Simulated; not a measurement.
Consider HfS (slab).

The calculation's input:

```
crystal:
  lattice:
    - [3.6514120407, 0.0, 0.0]
    - [-1.8257060203, 3.1622155869, 0.0]
    - [0.0, 0.0, 21.8573390589]
  atoms:
    - { symbol: Hf, position: [0.0, 0.0, 0.3431341747] }
    - { symbol: S, position: [0.3333333333, 0.6666666667, 0.4093276129] }
    - { symbol: S, position: [0.6666666667, 0.3333333333, 0.5906723871] }
    - { symbol: Hf, position: [0.0, 0.0, 0.6568658253] }
basis:
  ecutwfc: 420
kpoints:
  mp_grid: { grid: [9, 9, 1] }
hamiltonian:
  xc: pbe
scf:
  occupations: { method: gaussian, width: 0.05 }
output:
  forces: true
  stress: true
  eigenvalues: true
  write_density: true
  write_potential: true
  elf: true
  volumetric_format: npy
efield:
  axis: 3
  dipole_correction: true
  ramp_width: 0.04
```

Run with:

```sh
dft run input.yaml --threads 1 --pin off --max-ram 2560MiB --backend cpu --events-out ev --progress --plain --runs-dir out
```

Not relaxed (largest force component 1.3 eV/Å).

Theory: DFT PBE, scalar-relativistic, plane waves, PAW.

Question: Predict the valence pseudo-density and electron localisation function between the atoms.

Answer: Hf–S (2.56 Å): the density is about 0.46 e/Å³ at the midpoint; the ELF peaks at about 0.85 in the valence shell of S, 0.8 Å from its nucleus, and is about 0.40 at the midpoint.

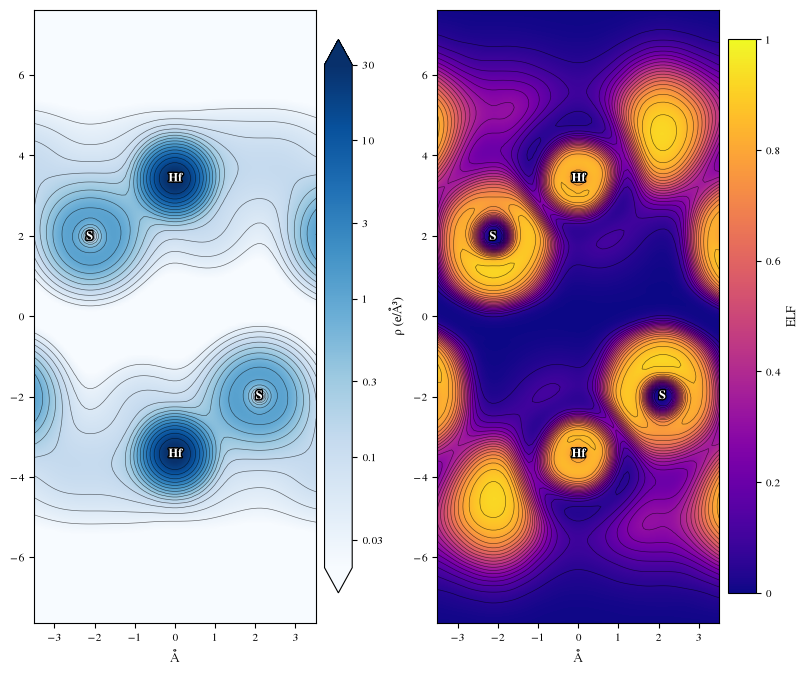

Computed valence pseudo-density and electron localisation function on the (110) plane of the calculation cell, a cut from vacuum to vacuum, in this order. 

In a PAW calculation such maps are meaningful between the atoms, not at the nuclei.

The PBE single point behind this (4 atoms in its input) needed 15 s (wall time) on one thread of Intel Xeon at 2.7 GHz, with a peak memory of 0.47 GiB. The host was shared, and the program was a development build.
